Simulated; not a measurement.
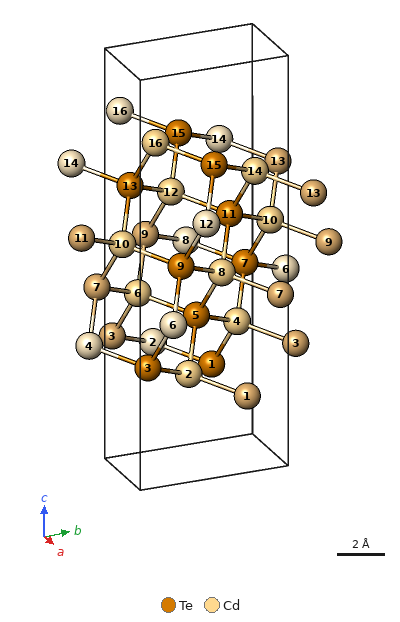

Fig. 1: The input geometry (ball-and-stick view of the cell of the calculation, with the vacuum cut short, seen slightly off an axis; neighbours outside the cell are drawn fainter; atoms are numbered from 1 in the order of the input). An atom can appear more than once, as a periodic image.

## Single-point calculation, with input and output: CdTe (part 1 of 2)

- system: CdTe (slab, 16 atoms in the cell)
- method: DFT PBEsol, scalar-relativistic, plane waves, PAW, no spin polarisation

The structure derives from an entry of the Crystallography Open Database. It belongs to a series of runs on one base structure; here: (2 1 0) slab cut from the bulk. Figures and captions count atoms from 1; the log counts them from 0 in places.

Output
```
Engine: dft, x86_64-unknown-linux-gnu
Pseudopotentials: kind: paw
Pseudopotential: Te, paw, valence charge 16, recommended cutoff 420 eV (normal), Te.paw
Pseudopotential: Cd, paw, valence charge 20, recommended cutoff 420 eV (normal), Cd.paw
Functional definition: PBEsol
  exchange = pbesol_x
  correlation = pbesol_c
Crystal: 16 atoms, lattice volume = 1218.626 Å³
Basis set: ecut = 420 eV, 23885 PW (Γ), exchange–correlation on 90×108×360 points (8 copies of the dense FFT grid, shifted against one another)
Bands: 173, of which v1, the nominal top of the filled ones, is band 144 counted from 1 (143 counted from 0)
Symmetry: 1 space group operations
Space group: P1 (ITA 1), of the structure as read, at distance tolerance 1.1e-4 Å
k-points: 11 of 20 (time reversal used)
Non-local potential: Te, projectors of the file, l = 0: 2, l = 1: 2, l = 2: 2, l = 3: 2
Non-local potential: Cd, projectors of the file, l = 0: 3, l = 1: 2, l = 2: 2, l = 3: 1
PAW form: soft (Blöchl's): semilocal exchange-correlation on the pseudo side does not see the compensation charge
PAW frozen core: Te, regenerated for the run's functional, and the local potential with it (the file was generated under x = pbe(κ = 0.804, μ = 0.2195149727645171), c = pbe(β = 0.06672455060314922))
PAW frozen core: Cd, regenerated for the run's functional, and the local potential with it (the file was generated under x = pbe(κ = 0.804, μ = 0.2195149727645171), c = pbe(β = 0.06672455060314922))
PAW one-centre angular grid: Te, 590 points (default); XC on 64 Gauss nodes
PAW one-centre angular grid: Cd, 590 points (default); XC on 64 Gauss nodes
Initial density: superposition of atomic densities (neutral atoms: chi_scale 0, normalization atom), corrected by the library's trained network
Initial wavefunctions: pseudopotential atomic-orbital guess
Functional: x = pbesol(κ = 0.804, μ = 0.12345679012345678), c = pbesol(β = 0.046)
SCF iter   1: F=—  HF=-120685.889896 eV  |F-HF|=—  |Δ(HF+E_count)|=         —  Δρ=2.63e-3  dr2=2.33e-1  ethr=1.77e-3  p=0.409 e·Å  D=6.08e-2 V/Å  ΔV_dip=-1.57 eV  dr2_dipole=5.67e-2  V_vac-E_F(+/−)=3.93/5.50 eV  ⟨swp⟩=8.2  Hψ=8162  notcnv=0  defer=209
efield: sawtooth ramp at fractional position 0.9800 (placed from the atoms, in the widest stretch of the axis that holds none; the zero of the levels goes with the place), width 0.0400; the density the first Hamiltonian is built on has a dipole p = 0.409 e·Å; the dipole correction subtracts the counter field D = 6.08e-2 V/Å, which shifts the + side's vacuum level by -1.57 eV against the − side's; the planar-averaged density in the ramp window peaks in size at 9.2e-6 e/Å³
preconditioner: auto → LDOS  [insulator: Δε(μ)=0.050 eV  Ē_g=10.487 eV  σ=0.050 eV  W_gap=0.50  n_scr=202 (ndim 8)  ℏωp=12.8 eV  f_vac=0.543  D(μ)=15.65/eV (n_scr^D=70)  ε∞_Penn≈2.5  β→1.0]
SCF iter   2: F=—  HF=-120685.887983 eV  |F-HF|=—  |Δ(HF+E_count)|=   1.91e-3  Δρ=2.96e-3  dr2=6.12e-1  ethr=8.10e-5  p=0.410 e·Å  D=6.09e-2 V/Å  ΔV_dip=-1.58 eV  dr2_dipole=3.95e-1  V_vac-E_F(+/−)=3.88/5.45 eV  ⟨swp⟩=3.1  Hψ=3817  notcnv=0  defer=237
SCF iter   3: F=—  HF=-120685.863383 eV  |F-HF|=—  |Δ(HF+E_count)|=   2.46e-2  Δρ=8.94e-4  dr2=9.67e-2  ethr=8.10e-5  p=0.406 e·Å  D=6.02e-2 V/Å  ΔV_dip=-1.56 eV  dr2_dipole=5.99e-2  V_vac-E_F(+/−)=3.87/5.43 eV  ⟨swp⟩=2.0  Hψ=2450  notcnv=0  defer=237
SCF iter   4: F=—  HF=-120685.866017 eV  |F-HF|=—  |Δ(HF+E_count)|=   2.63e-3  Δρ=1.23e-3  dr2=4.60e-2  ethr=3.36e-5  p=0.404 e·Å  D=6.00e-2 V/Å  ΔV_dip=-1.55 eV  dr2_dipole=1.83e-2  V_vac-E_F(+/−)=3.87/5.43 eV  ⟨swp⟩=2.0  Hψ=1922  notcnv=0  defer=237
SCF iter   5: F=—  HF=-120685.860743 eV  |F-HF|=—  |Δ(HF+E_count)|=   5.27e-3  Δρ=3.29e-4  dr2=6.82e-3  ethr=1.60e-5  p=0.403 e·Å  D=5.99e-2 V/Å  ΔV_dip=-1.55 eV  dr2_dipole=1.50e-5  V_vac-E_F(+/−)=3.87/5.42 eV  ⟨swp⟩=2.0  Hψ=2187  notcnv=0  defer=237
SCF iter   6: F=—  HF=-120685.860439 eV  |F-HF|=—  |Δ(HF+E_count)|=   3.05e-4  Δρ=3.07e-4  dr2=7.25e-3  ethr=2.37e-6  p=0.404 e·Å  D=6.00e-2 V/Å  ΔV_dip=-1.55 eV  dr2_dipole=2.63e-3  V_vac-E_F(+/−)=3.87/5.42 eV  ⟨swp⟩=2.0  Hψ=2081  notcnv=0  defer=237
SCF iter   7: F=—  HF=-120685.859688 eV  |F-HF|=—  |Δ(HF+E_count)|=   7.51e-4  Δρ=1.38e-4  dr2=1.05e-3  ethr=2.37e-6  p=0.404 e·Å  D=5.99e-2 V/Å  ΔV_dip=-1.55 eV  dr2_dipole=1.43e-4  V_vac-E_F(+/−)=3.87/5.42 eV  ⟨swp⟩=2.0  Hψ=2320  notcnv=0  defer=237
SCF iter   8: F=—  HF=-120685.859596 eV  |F-HF|=—  |Δ(HF+E_count)|=   9.17e-5  Δρ=1.19e-4  dr2=4.83e-4  ethr=3.65e-7  p=0.402 e·Å  D=5.96e-2 V/Å  ΔV_dip=-1.54 eV  dr2_dipole=1.53e-5  V_vac-E_F(+/−)=3.88/5.43 eV  ⟨swp⟩=2.1  Hψ=3138  notcnv=0  defer=237
SCF iter   9: F=—  HF=-120685.859520 eV  |F-HF|=—  |Δ(HF+E_count)|=   7.60e-5  Δρ=6.09e-5  dr2=1.83e-4  ethr=1.68e-7  p=0.400 e·Å  D=5.94e-2 V/Å  ΔV_dip=-1.54 eV  dr2_dipole=3.10e-5  V_vac-E_F(+/−)=3.89/5.42 eV  ⟨swp⟩=2.0  Hψ=3231  notcnv=0  defer=237
SCF iter  10: F=—  HF=-120685.859524 eV  |F-HF|=—  |Δ(HF+E_count)|=   3.54e-6  Δρ=2.71e-5  dr2=3.17e-5  ethr=6.34e-8  p=0.399 e·Å  D=5.93e-2 V/Å  ΔV_dip=-1.53 eV  dr2_dipole=3.46e-6  V_vac-E_F(+/−)=3.89/5.42 eV  ⟨swp⟩=2.0  Hψ=2316  notcnv=0  defer=237
SCF iter  11: F=—  HF=-120685.859136 eV  |F-HF|=—  |Δ(HF+E_count)|=   3.88e-4  Δρ=1.55e-5  dr2=7.21e-6  ethr=1.10e-8  p=0.399 e·Å  D=5.92e-2 V/Å  ΔV_dip=-1.53 eV  dr2_dipole=2.68e-7  V_vac-E_F(+/−)=3.89/5.42 eV  ⟨swp⟩=2.0  Hψ=2609  notcnv=0  defer=237
SCF iter  12: F=—  HF=-120685.859136 eV  |F-HF|=—  |Δ(HF+E_count)|=   5.28e-7  Δρ=7.33e-6  dr2=2.89e-6  ethr=2.50e-9  p=0.399 e·Å  D=5.92e-2 V/Å  ΔV_dip=-1.53 eV  dr2_dipole=1.06e-6  V_vac-E_F(+/−)=3.89/5.42 eV  ⟨swp⟩=2.0  Hψ=3134  notcnv=0  defer=237
SCF iter  13: F=—  HF=-120685.859135 eV  |F-HF|=—  |Δ(HF+E_count)|=   1.60e-7  Δρ=3.10e-6  dr2=3.72e-7  ethr=1.00e-9  p=0.399 e·Å  D=5.92e-2 V/Å  ΔV_dip=-1.53 eV  dr2_dipole=3.32e-8  V_vac-E_F(+/−)=3.89/5.42 eV  ⟨swp⟩=2.0  Hψ=2316  notcnv=0  defer=237
SCF iter  14: F=-120685.859135 eV  HF=-120685.859135 eV  |F-HF|=3.09e-8  |Δ(HF+E_count)|=   2.08e-9  Δρ=1.59e-6  dr2=9.22e-8  ethr=3.47e-11  p=0.399 e·Å  D=5.92e-2 V/Å  ΔV_dip=-1.53 eV  dr2_dipole=3.34e-9  V_vac-E_F(+/−)=3.89/5.42 eV  ⟨swp⟩=20.5  Hψ=15707  notcnv=0
SCF 1 converged in 14 iterations: F = -120685.859135 eV  dr2 = 9.22e-8
  greatest PAW one-centre occupation: 1.000 electrons in one spin orbital (limit 2), on the Cd atom at site 3 (counted from 0), in its partial waves of l = 0
```

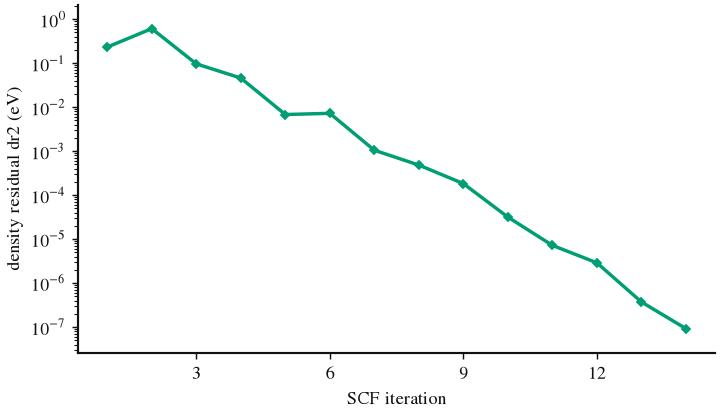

Fig. 2: Convergence of the self-consistent field: density residual dr2 against the SCF iteration. The residual comes down, with one marked jump up, by a factor of about 2.5, at step 2.

```
WARN: The output density's exchange-correlation potential varies sharply where the density is thin. Do not read a vacuum level from v_tot or v_xc, or from such a field of the output density. On a cell that repeats whose density bears no net charge and no dipole along the vacuum's axis use v_es (v_loc + v_h of the components); under efield.dipole_correction with no amplitude use v_es + v_field, which holds any external_charges[].barrier, or the levels of the report's work_function block, which leave it out; under a non-zero efield.amplitude the vacuum is tilted and has no level; on a cell that repeats and bears such a dipole with no correction it is tilted too, and efield.dipole_correction with no amplitude gives each side of its ramp a level where efield: is served; in a cell that repeats whose density bears a net charge (total_charge, or a fill off its count) it is curved and has none; of a slab under crystal.periodic whose density bears no net charge use v_es, which has a level on each side, short of where the two are joined; of another it falls or rises all the way out and has none; of a slab beside external_charges read slab_vacuum_level instead, which it has where they leave it neutral. The grid or the basis barely resolves most such structure, and the values can differ between equally converged runs; as a rule a tighter scf.convergence.dr2_threshold does not remove it. Where the density itself ripples (under the LDA too) a higher basis.ecutwfc lessens it. The files hold the spikes' plane waves up to the density's cutoff. Files: v_tot_of_output_density and the like, and their columns of v_z.tsv (output.write_potential); v_xc_of_output_density and the like, and their columns of v_comp_z.tsv (output.write_potential_components). Measured: with its Gaussian average of σ = 0.25 Å subtracted twice, the exchange-correlation potential is over 0.1 eV at 485 of the grid points where the equally averaged density (valence and model cores) is under 1e-3 e/Å³, and 0.259 eV at the most among them, at an averaged density of 6.8e-4 e/Å³. The input density's (outcome.potential() and, of a run that writes arrays, v_tot and v_xc) is over 0.1 eV, so measured, at 456 points of its own thin density, 0.260 eV at the most. See output.write_potential in the manual, Limitations
SCF converged after 14 iterations
Free energy (F): -120685.859135 eV
Harris-Foulkes:  -120685.859135 eV  (|F-HF|=3.09e-8)
Internal energy: -120685.840396 eV  (E = F + TS)
E sigma→0 (E₀):  -120685.849766 eV
Entropy (-TS):   -0.018739 eV (-1.171 meV/atom)
Fermi energy:    0.887410 eV
Dipole field:    D = 0.059208 V/Å  (p = 0.398741 e·Å, saw-weighted, corrected)
Work function:   Φ+ = 3.8917 eV   Φ− = 5.4242 eV
Levels:          The Fermi level and band energies are counted from a zero that moves with the ramp; work functions are not
--- Per-component energies (eV) ---
  E_band       = -8305.200163
  E_kinetic    = 5481.490475
  E_local      = -253140.702115  (includes V_loc(G=0)·N_el)
  E_nonlocal   = -2171.028188
  E_hartree    = 125740.302719
  E_xc         = -2382.699629
  E_vxc        = -2590.942377  (∫ρ·V_xc dr)
  E_paw        = -68790.733149  (= ΣΔE_a)
  E_vpaw       = -7363.909737  (= ΣTr[D̂ρ^β])
  E_aug_tail   = -0.001300  (compensation charges beyond the density's cutoff)
  E_efield     = 0.011804  (sawtooth field / dipole correction)
  E_vefield    = -0.663710  (∫n·V_field dr)
  E_ewald      = 74571.784787
  E_core_change = 5.734199  (= ΣΔE_core)
  E_smearing   = -0.018739  (= −TS)
  E_closure    = -0.000000  (closes the sum)
  Σ components = -120685.859135   (vs F -120685.859135, Δ=0.00e0)
--- Forces (eV/Å), atoms counted from 1 ---
  atom   1  Te    -0.34419771    -0.12921944     0.06774892
  atom   2  Cd     0.94765735     0.44742826     0.51491560
  atom   3  Te    -0.00872665    -0.28093789    -0.22080060
  atom   4  Cd    -0.12207099     0.04103921    -0.42597634
  atom   5  Te    -0.17427360    -0.10280851     0.16329697
  atom   6  Cd    -0.16026980     0.00003911    -0.29899836
  atom   7  Te    -0.07438079     0.01900214     0.34672560
  atom   8  Cd     0.16051548     0.00400820    -0.26269498
  atom   9  Te    -0.00019411    -0.04060238     0.23035873
  atom  10  Cd     0.04480208    -0.02659142    -0.37108724
  atom  11  Te    -0.19242889     0.10394122     0.35998633
  atom  12  Cd    -0.26231083     0.07987055    -0.17475532
  atom  13  Te    -0.31429042    -0.13115451     0.41966530
  atom  14  Cd     0.35381430    -0.41413440    -0.58340707
  atom  15  Te    -0.04211063     0.17636174     0.62869558
  atom  16  Cd     0.18850191     0.25373738    -0.39369259
  max |Σ_I F_I| component: 3.67e-5 eV/Å
--- Stress (GPa, compression-positive) ---
       -0.312256      -0.173134      -0.152582
       -0.173134      -0.361667       0.039246
       -0.152582       0.039246      -0.121880
  P = ⅓ Tr σ = -0.2653 GPa (-2.653 kbar)
--- Band table (eV; the first three rows and the last of 11) ---
  k-point 0: bands = ["-102.1216", "-101.9906", "-101.7802", "-101.7188", "-101.5537", "-101.2623", "-101.2122", "-100.9659", "-63.2719", "-63.1879", "-63.1833", "-63.1260", "-63.0790", "-63.0447", "-62.8824", "-62.8744", "-62.8594", "-62.8295", "-62.8054", "-62.7970", "-62.6602", "-62.6419", "-62.6352", "-62.3663", "-62.3598", "-62.3565", "-62.3401", "-62.2907", "-62.2638", "-62.0756", "-62.0655", "-62.0295", "-36.1595", "-36.1550", "-36.1392", "-36.1219", "-36.1163", "-35.8828", "-35.8751", "-35.8670",
      "-35.8463", "-35.8409", "-35.6376", "-35.6361", "-35.5909", "-35.5882", "-35.5763", "-35.5737", "-35.5694", "-35.5163", "-35.4942", "-35.4616", "-35.4571", "-35.4497", "-35.4461", "-35.4330", "-35.4302", "-35.3670", "-35.3604", "-35.3504", "-35.3323", "-35.3270", "-34.8377", "-34.8350", "-34.7722", "-34.7508", "-34.7363", "-34.5562", "-34.5485", "-34.5134", "-34.4746", "-34.4668", "-10.9825", "-10.6652", "-10.4198", "-10.2475", "-10.2133", "-10.0811", "-9.4371", "-8.9240",
      "-8.2228", "-8.1784", "-8.1536", "-8.1291", "-8.1110", "-8.0330", "-8.0042", "-7.9852", "-7.9647", "-7.9619", "-7.9156", "-7.9038", "-7.8135", "-7.8065", "-7.7907", "-7.7792", "-7.7348", "-7.7290", "-7.7170", "-7.6055", "-7.5876", "-7.5651", "-7.5523", "-7.4437", "-7.3745", "-7.3617", "-7.3046", "-7.2910", "-7.2626", "-7.2353", "-7.2314", "-7.2142", "-7.1880", "-7.1801", "-7.0803", "-6.9858", "-6.9624", "-6.8175", "-6.6948", "-6.6542",
      "-3.9873", "-3.8242", "-3.6504", "-3.4051", "-3.1908", "-2.7942", "-2.1898", "-2.1277", "-1.8342", "-1.7177", "-1.6643", "-1.5613", "-1.4546", "-1.2535", "-1.0905", "-0.8542", "-0.7471", "-0.6268", "-0.3240", "-0.0376", "0.0730", "0.2877", "0.4358", "0.8641", "0.9830", "1.5593", "2.1800", "2.9145", "3.1526", "3.4746", "3.8233", "3.9270", "3.9924", "4.1858", "4.3644", "4.4199", "4.5876", "4.8633", "4.9930", "5.0047",
      "5.1668", "5.2484", "5.4056", "5.4594", "5.5530", "5.6811", "5.8088", "5.9359", "6.0609", "6.1443", "6.2698", "6.3953", "6.6460"]
```

Run time: the PBEsol single point behind this (16 atoms in its input) needed 1.7 min (wall time) on 4 threads of Intel Xeon Platinum 8259CL (Skylake/Cascade Lake), with a peak memory of 4.6 GiB. Launch command: `dft run input.yaml --threads 4 --pin off --max-ram 10240MiB --backend cpu --events-out ev --progress --plain --runs-dir out`. The host was shared, so the time is rough. The program was a development build.
